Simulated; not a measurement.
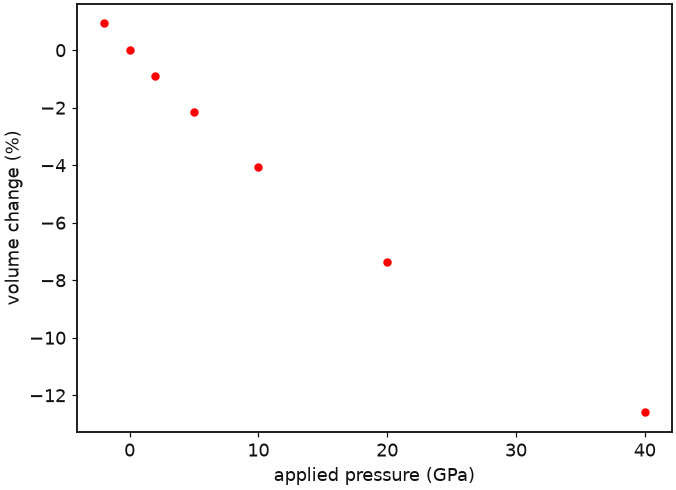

Plotted: volume change against applied pressure for Co, space group P6_3/mmc (No. 194).

Cell as given: a = 2.492 Å, b = 2.492 Å, c = 4.034 Å, α = 90.00°, β = 90.00°, γ = 120.00°; 2 atoms.

Calculation: volume, enthalpy and cell of a crystal along a series of hydrostatic pressures at zero temperature, keeping its symmetry; changes are against the given cell; the k mesh follows the cell and the gap; plane waves with PAW datasets, Γ-centred k mesh. Level: PBE, collinear spin. The state reached is ferromagnetic.

```json
{"setting": "wave cutoff", "value": "420 eV"}
{"setting": "occupations", "value": "Gaussian"}
{"setting": "k mesh at zero pressure", "value": "18×18×10"}
{"setting": "smearing width at zero pressure", "value": "0.1 eV"}
```

Q: Read off the course of the volume change.

A: It falls from 0.93 % at applied pressure −2 GPa to −12.60 % at 40 GPa.

Q: Is there a gap?

A: No, the levels on the k mesh show a metal at every point.

Note: structure snapped to symmetry.

The computed values:

| applied pressure (GPa) | volume change (%) |
| --- | --- |
| −2 | 0.93 |
| 0 | 0.00 |
| 2 | −0.90 |
| 5 | −2.15 |
| 10 | −4.06 |
| 20 | −7.36 |
| 40 | −12.60 |

Cost: 7 timed runs behind this (inputs of 2 atoms) took 50 s to 2.1 min of wall time each (median 75 s), on one thread of Arm Neoverse V1 or Intel Xeon 6975P-C (Granite Rapids). Of these: PBE cell relaxation, 2 min. Launch command: `dft run input.yaml --threads 1 --pin off --max-ram 2560MiB --backend cpu --events-out ev --progress --plain --runs-dir out`. The hosts were shared, and the program was a development build.
